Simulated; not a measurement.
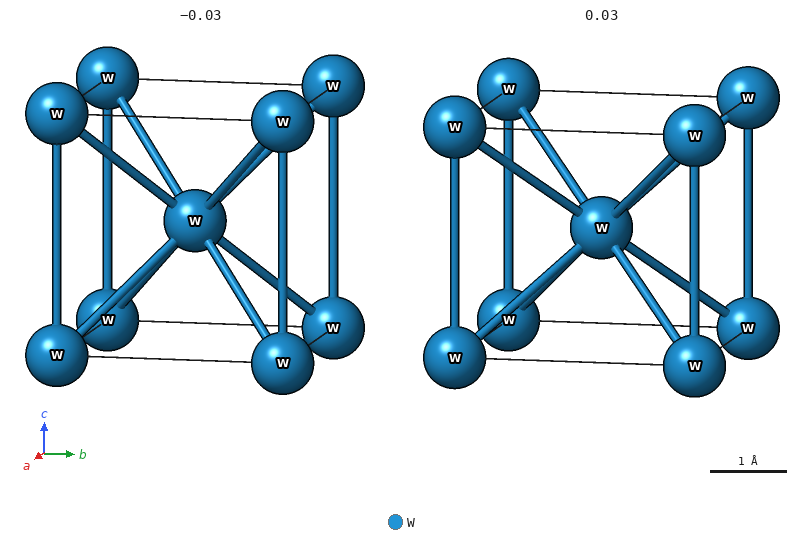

Crystalline W (set up in Im-3m), under biaxial strain in the a–b plane (c relaxed, atoms fixed by symmetry), with energies (extrapolated to zero smearing) counted from the relaxed crystal, which is the row at zero. The picture shows the first and the last member. A ball-and-stick model of the cell of the calculation, seen slightly off an axis.

Computed with an electronic-structure code: DFT PBEsol, scalar-relativistic, plane waves, PAW. Set-up: plane-wave cutoff 420 eV; k-point mesh 16 × 16 × 16; occupations gaussian; smearing width 0.1 eV; no spin polarisation; force threshold 0.008 eV/Å.

| strain | energy (meV/atom) | a (Å) | c (Å) |
| --- | --- | --- | --- |
| −0.03 | 52.38 | 3.060 | 3.237 |
| −0.02 | 22.15 | 3.091 | 3.208 |
| −0.01 | 5.21 | 3.123 | 3.182 |
| 0.0 | 0.00 | 3.154 | 3.154 |
| 0.01 | 5.12 | 3.186 | 3.128 |
| 0.02 | ? | ? | ? |
| 0.03 | 47.69 | 3.249 | 3.085 |

Estimate the missing row from the others, and compare with the calculation.

A parabola through three neighbouring rows (0.0, 0.01, 0.03) gives, with Lagrange weights, (−0.3333)(0.00) + (1.0000)(5.12) + (0.3333)(47.69) = 21.02 meV/atom. The calculation gives 21.00 meV/atom (a = 3.217 Å, c = 3.106 Å). The estimate is 0.02 meV/atom too high. From the first member to the last: W–W 3.060 → 3.249 Å, W–W 3.237 → 3.085 Å, W–W 2.702 → 2.767 Å.

The whole series:

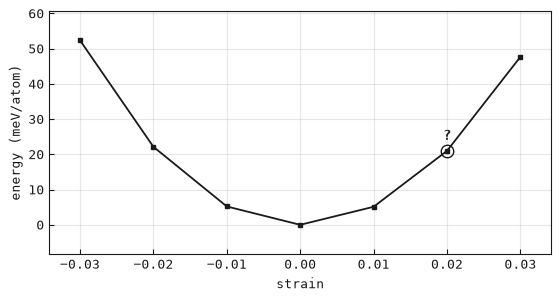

Wall times with 2 atoms in the input, where recorded: PBEsol single point, 4.2 s on one thread of AMD EPYC 7R43 (Zen 3); PBEsol cell relaxation (6 runs), 53 to 55 s each on one thread of Arm Neoverse V2. Launch command: `dft run input.yaml --threads 1 --pin off --max-ram 2560MiB --backend cpu --events-out ev --progress --plain --runs-dir out`. The times give a sense of scale, and aren't a controlled comparison. The hosts were shared with other jobs. The program was a development build.
